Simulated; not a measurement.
**HgO2: a relaxation**

Aim: for HgO2, relax the bulk.

Method: DFT PBE+D3(BJ), scalar-relativistic, plane waves, PAW.

### 1 The structure to begin with

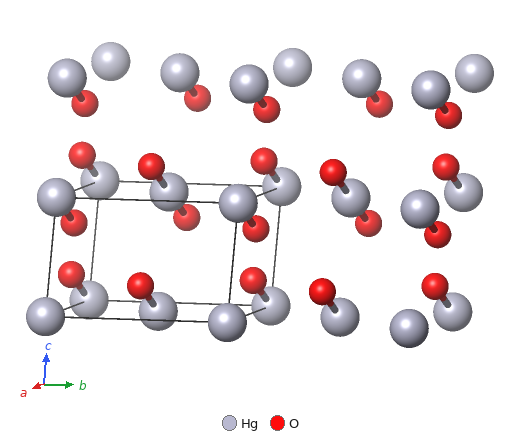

Start, viewed slightly off an axis; mercury light grey, oxygen red. 1×2×2 cells are drawn. Atoms on the faces are drawn again on the opposite ones. The cell drawn here is the conventional one.

Coordinates:

```cif
data_structure
_symmetry_space_group_name_H-M 'P 1'
_symmetry_Int_Tables_number 1
_cell_length_a 3.5279
_cell_length_b 3.5279
_cell_length_c 3.5192
_cell_angle_alpha 101.566
_cell_angle_beta 101.566
_cell_angle_gamma 101.376
_cell_volume 40.73
loop_
_atom_site_label
_atom_site_type_symbol
_atom_site_fract_x
_atom_site_fract_y
_atom_site_fract_z
_atom_site_occupancy
Hg1 Hg 0.00000 0.00000 0.00000 1
O1 O 0.47600 0.47600 0.28000 1
O2 O 0.52400 0.52400 0.72000 1
```

The structure comes from the Crystallography Open Database.

### 2 Quick check of gap, pressure and forces

Input file input.yaml:

```yaml
crystal:
  lattice:
    - [2.2351002869, -2.7296003504, 0.0]
    - [2.2351002869, 2.7296003504, 0.0]
    - [-1.113750143, 0.0, 3.3383104286]
  atoms:
    - { symbol: Hg, position: [0.0, 0.0, 0.0] }
    - { symbol: O, position: [0.476, 0.476, 0.28] }
    - { symbol: O, position: [0.524, 0.524, 0.72] }
basis:
  ecutwfc: 420
kpoints:
  mp_grid: { grid: [6, 6, 6] }
hamiltonian:
  xc: pbe
  dispersion: d3bj
scf:
  occupations: { method: gaussian, width: 0.1 }
output:
  forces: true
  stress: true
  eigenvalues: true
```

Started as:

```
$ dft run input.yaml --threads 4 --pin off --max-ram 7168MiB --backend cpu --events-out ev --progress --plain --runs-dir out
```

Output, cut to the lines that bear on the results:

```text
[...]
SCF converged after 6 iterations
Free energy (F): -14943.169724 eV
[...]
E sigma→0 (E₀):  -14943.169712 eV
Entropy (-TS):   -0.000025 eV (-0.008 meV/atom)
Fermi energy:    10.904500 eV
[...]
--- Forces (eV/Å), atoms counted from 1 ---
  atom   1  Hg     0.00000000     0.00000000     0.00000000
  atom   2  O     -0.74878371     0.00000000     1.36551112
  atom   3  O      0.74878371     0.00000000    -1.36551112
[...]
--- Stress (GPa, compression-positive) ---
        7.301715      -0.000000      -5.779156
       -0.000000       0.404256      -0.000000
       -5.779154      -0.000000      17.167010
  P = ⅓ Tr σ = 8.2910 GPa (82.910 kbar)
--- Band table (eV; the first three rows and the last of 68) ---
  k-point 0: bands = ["-103.9605", "-52.5911", "-52.4266", "-52.2757", "-11.6075", "-4.0810", "1.2087", "3.2583", "3.5784", "4.1418", "4.5269", "4.8380", "5.0796", "6.0829", "7.8560", "10.7275", "12.1389", "16.2062", "20.3365", "20.6056"]
[...]
```

Wall time 0.98 s (4 threads of Intel Xeon Platinum 8375C at 2.90GHz (Ice Lake), shared host); peak memory 0.4 GiB.

The probe gives pressure 8.3 GPa, largest force 1.56 eV/Å, gap on this mesh 0.37 eV. Stress or forces are large, so a loose relaxation on a coarse mesh comes first.

(Part 1 of 3 ends here.)
